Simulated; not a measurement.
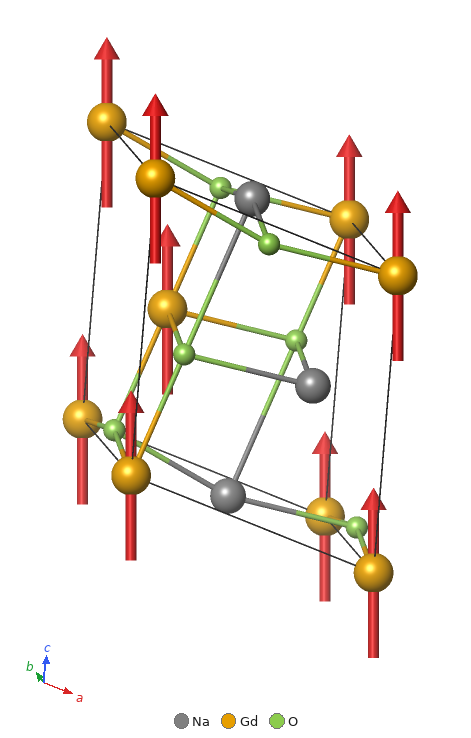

Ball-and-stick drawing of the structure, looking slightly off an axis. The edges of the cell (the run's own, in a reduced setting) are marked. Arrows are the site magnetic moments above 0.25 μB (those induced on non-metal atoms are left out); longer means larger, and red and blue are up and down (without spin-orbit coupling the axis itself is arbitrary).

This is one of several states within 2 meV/atom of each other for NaGdO2. Level of theory and settings: unnamed code, DFT, PAW plane waves, PBE+U, a basis cut at 420 eV, k-points about 0.37 Å⁻¹ apart, Fermi-Dirac smearing of 0.15 eV, U = 5.48 eV and J = 0.85 eV on Gd f, collinear spins.

> What do the arrows say about the order?

Ferromagnetic (within this cell). Site moments: 2 Gd +6.8 μB. The net spin moment of the whole cell is 14.0 μB, including what lies between the atoms and on sites without an arrow.

The geometry is that of a structure as deposited in the Crystallography Open Database, scaled to 98.1 % of the listed volume, without relaxation. A calculation with the program used it as input.

At this level of theory the cell isn't at rest (compressed, at 5 GPa), so its distances can differ from those at equilibrium, the more so the softer the solid, and its magnetic state may change on relaxation.

The run behind this (8 atoms in its input) took 2.7 min on one thread (processor not recorded). The program was a development build.
